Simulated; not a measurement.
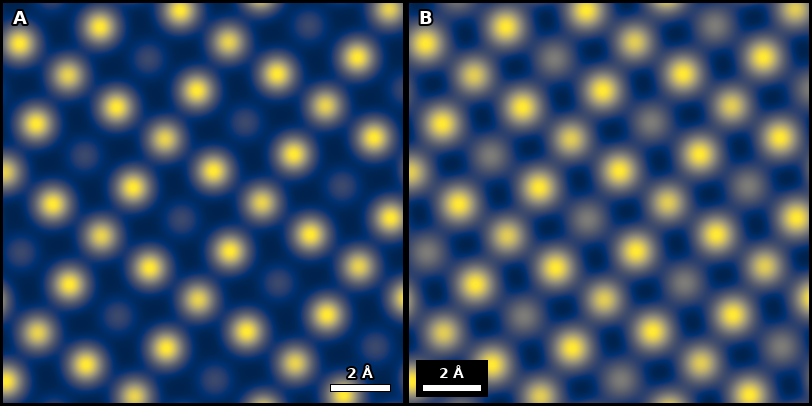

Two simulated images of the same area of AlGaAs₂ (P-4m2, No. 115) along [001], with a probe of 1.04 Å. One is incoherent Z contrast (Z^1.6 per atom), the other the projected potential of neutral atoms blurred by the probe (iDPC-like, thin sample). Brightness is counted from the darkest point of the image. Structure used: the geometry relaxed with the program, DFT PBE, scalar-relativistic, plane waves, PAW.

**Which panel is which, and how can one tell?**

A is the Z-contrast image and B the potential image. The columns of 1 Al per repeat reach about 21 % of the brightest peak (1 As) in A but about 50 % in B, mainly since the potential grows much more slowly with atomic number.

Run time: the PBE cell relaxation behind this needed 2.5 min (wall time) on one thread of Intel Xeon Platinum 8259CL (Skylake/Cascade Lake). Shared host; development build.
